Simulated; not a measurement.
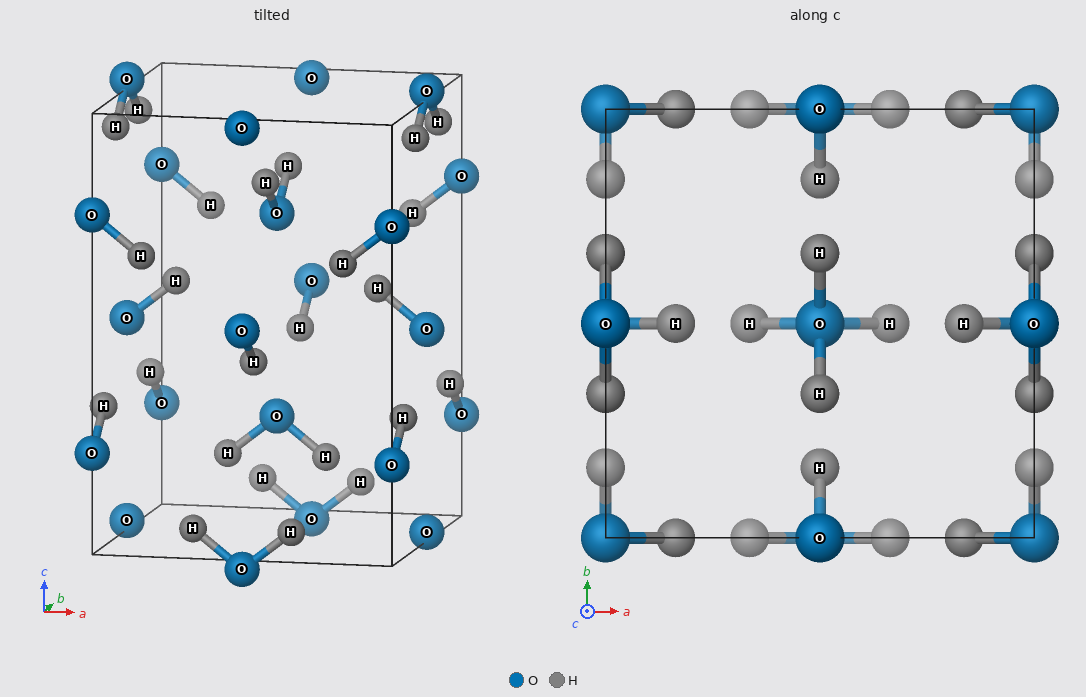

Drawn in the ball-and-stick manner and seen slightly off an axis and along the c axis. The wireframe shows the conventional unit cell. Cell: a = 4.64 Å, b = 4.64 Å, c = 6.74 Å, α = 90.00°, β = 90.00°, γ = 90.00°.

About the cell: it is a structure as deposited in the Crystallography Open Database, scaled to 97.3 % of the listed volume, and it is unrelaxed. It was run through an electronic-structure code as a DFT input.

**Give a description of the structure.**

Chemical formula H2O. The structure has I4_1/amd (No. 141) symmetry and a body-centred tetragonal lattice. The cell comprises 8 formula units: 16 H, 8 O. O is coordinated by two H in a bent arrangement at about 1.0 Å. H bonds to one O at about 1.0 Å. The bonds build separate H2O groups.

Run with DFT, PAW plane waves, PBE and these settings: 420 eV cutoff, k-points about 0.23 Å⁻¹ apart, Fermi-Dirac smearing of 0.1 eV, no spin polarisation.

**Classify it as metallic or gapped, with the value.**

An insulator at this level, with a gap of 5.71 eV on the k-mesh.

**What are the atomic charges by Bader's partition?**

H +0.60 e; O -1.21 e.

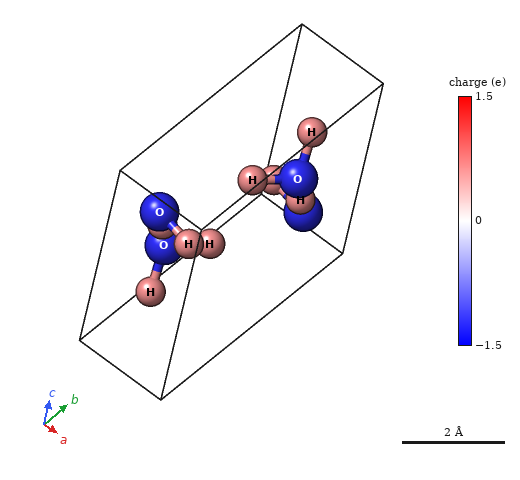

The atoms coloured by those charges. The run's cell of 12 atoms is drawn, so axes and origin can differ from the first picture.

**Is this the optimised geometry for these settings?**

No. The largest force is 1.08 eV/Å, on H. The pressure is 9.9 GPa, so the cell would expand.

The run behind this (12 atoms in its input) needed 2.4 min of wall time on one thread (processor not recorded). The program was a development build.
